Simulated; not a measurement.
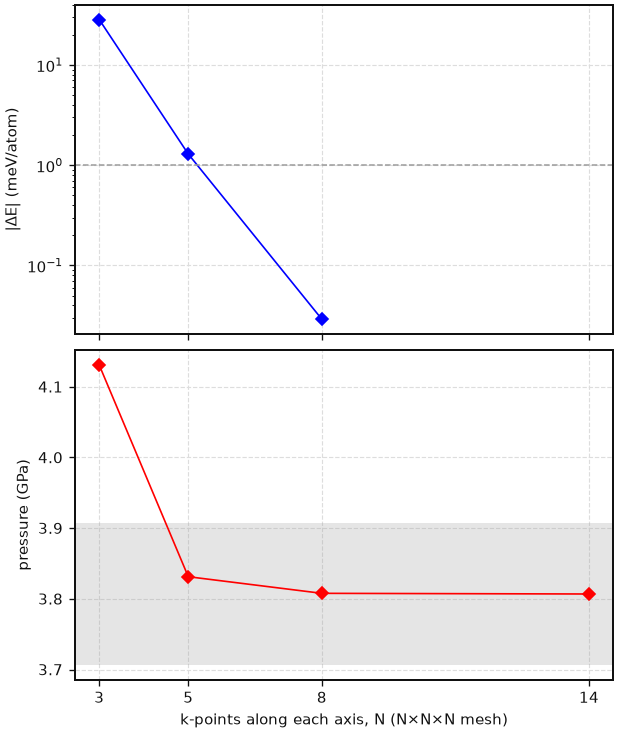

Scan of the k-point mesh.
- system: BaTe (Fm-3m, 2 atoms in the cell)
- method: unnamed code, DFT, PBE, PAW with the program's default frozen-core files, scalar-relativistic; cutoff 420 eV, Fermi–Dirac smearing of 0.05 eV
ΔE is the free energy less its value at the densest setting, 14×14×14.
Dashed lines or grey bands mark the tolerance: 1 meV/atom and 0.1 GPa.

From which setting is the free energy converged to 1 meV/atom?

The free energy is within 1 meV/atom of the densest setting's value from 8×8×8 on. It is off by 28 meV/atom at 3×3×3 and 1.3 meV/atom at 5×5×5 (always above it).

How does the pressure behave (tolerance 0.1 GPa)?

The pressure is within 0.1 GPa of the densest setting's value from 5×5×5 on. It is 4.13 GPa at 3×3×3 and 3.81 GPa at 14×14×14.

Cost: 4 timed runs behind this (inputs of 2 atoms) took 3.1 to 11 s of wall time each, on one thread (processor not recorded). The program was a development build.
